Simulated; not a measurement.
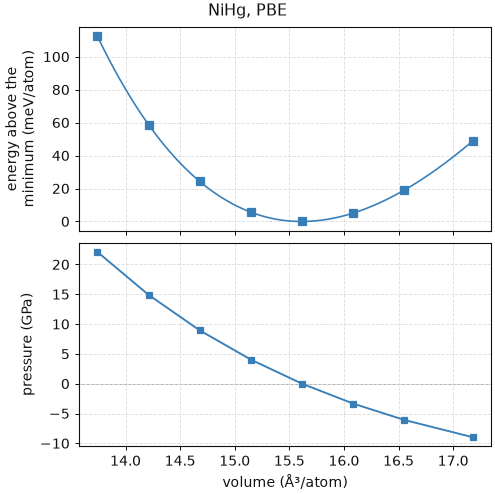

Plotted: energy above the minimum and pressure against volume for NiHg, space group Pm-3m (No. 221).

Starting cell:
```cif
data_structure
_symmetry_space_group_name_H-M 'P 1'
_symmetry_Int_Tables_number 1
_cell_length_a 3.1462
_cell_length_b 3.1462
_cell_length_c 3.1552
_cell_angle_alpha 90.000
_cell_angle_beta 90.000
_cell_angle_gamma 90.000
_cell_volume 31.23
loop_
_atom_site_label
_atom_site_type_symbol
_atom_site_fract_x
_atom_site_fract_y
_atom_site_fract_z
_atom_site_occupancy
Ni1 Ni 0.50000 0.50000 0.50000 1
Hg1 Hg 0.00000 0.00000 0.00000 1
```

How it was computed, with an electronic-structure code: third-order Birch-Murnaghan fit to density functional energies at scaled volumes of the given relaxed cell, shape and atoms relaxed at each volume (as far as symmetry leaves them free); energies count from the fitted minimum; plane waves with PAW datasets, Γ-centred k mesh. Level: PBE, no spin polarisation.

- wave cutoff: 420 eV
- k mesh: 14×14×14
- occupations: Gaussian
- smearing width: 0.1 eV

> Give the fitted equation-of-state parameters.

A third-order Birch–Murnaghan fit gives V0 = 15.61 Å³/atom, B0 = 122 GPa and B′ = 5.4.

> Read off the course of the pressure.

It falls from 22.11 GPa at volume 13.742 Å³/atom to −8.97 GPa at 17.178 Å³/atom, and changes sign near 15.62 Å³/atom.

Keep in mind: no spin polarisation, a magnetic state may lie lower.

The computed values:

```json
{"volume (Å³/atom)": "13.742", "energy above the minimum (meV/atom)": "112.4", "pressure (GPa)": "22.11"}
{"volume (Å³/atom)": "14.211", "energy above the minimum (meV/atom)": "58.8", "pressure (GPa)": "14.90"}
{"volume (Å³/atom)": "14.679", "energy above the minimum (meV/atom)": "24.3", "pressure (GPa)": "8.95"}
{"volume (Å³/atom)": "15.148", "energy above the minimum (meV/atom)": "5.6", "pressure (GPa)": "4.04"}
{"volume (Å³/atom)": "15.616", "energy above the minimum (meV/atom)": "0.0", "pressure (GPa)": "0.00"}
{"volume (Å³/atom)": "16.085", "energy above the minimum (meV/atom)": "5.1", "pressure (GPa)": "-3.34"}
{"volume (Å³/atom)": "16.553", "energy above the minimum (meV/atom)": "19.1", "pressure (GPa)": "-6.08"}
{"volume (Å³/atom)": "17.178", "energy above the minimum (meV/atom)": "48.8", "pressure (GPa)": "-8.97"}
```

Wall time of the runs with 2 atoms in the input, where recorded: PBE fixed-volume relaxation (7 runs), 23 to 27 s each; PBE cell relaxation, 52 s. They ran on one thread of Arm Neoverse V1. Launch command: `dft run input.yaml --threads 1 --pin off --max-ram 2560MiB --backend cpu --events-out ev --progress --plain --runs-dir out`. This isn't a like-for-like benchmark. The hosts were shared, and the program was a development build.
